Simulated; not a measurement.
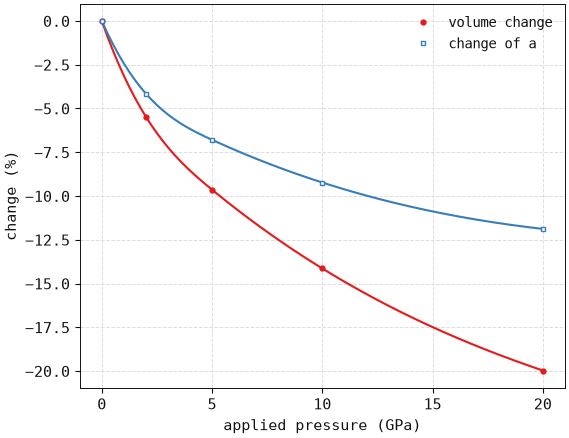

Plotted: volume change and change of a against applied pressure for MoSe₂, space group R3m (No. 160).

Cell as given: a = 6.838 Å, b = 6.838 Å, c = 6.838 Å, α = 27.68°, β = 27.68°, γ = 27.68°; 3 atoms.

Method: volume, enthalpy and cell of a crystal along a series of hydrostatic pressures at zero temperature, keeping its symmetry; changes are against the given cell; the k mesh follows the cell and the gap; plane waves with PAW datasets, Γ-centred k mesh. Level: PBEsol, no spin polarisation.

wave cutoff 420 eV; occupations Gaussian; k mesh at zero pressure 9×9×9; smearing width at zero pressure 0.02 eV.

The change of b equals the change of a; the change of c equals the change of a.

Question: Read off the course of the volume change.

Answer: It falls from 0.00 % at applied pressure 0 GPa to −19.97 % at 20 GPa.

Question: What does the change of a do across the range?

Answer: It falls from 0.00 % at applied pressure 0 GPa to −11.88 % at 20 GPa.

Keep in mind: a crossing between the sampled k points may be missed; the gap is small or closes, and spin-orbit coupling could change it; odd k mesh can miss points on the zone edge.

Time and hardware: 5 timed runs behind this (inputs of 3 atoms) took 33 to 99 s of wall time each (median 39 s), on one thread (processor not recorded). Of these: PBEsol cell relaxation, 39 s. The program was a development build.
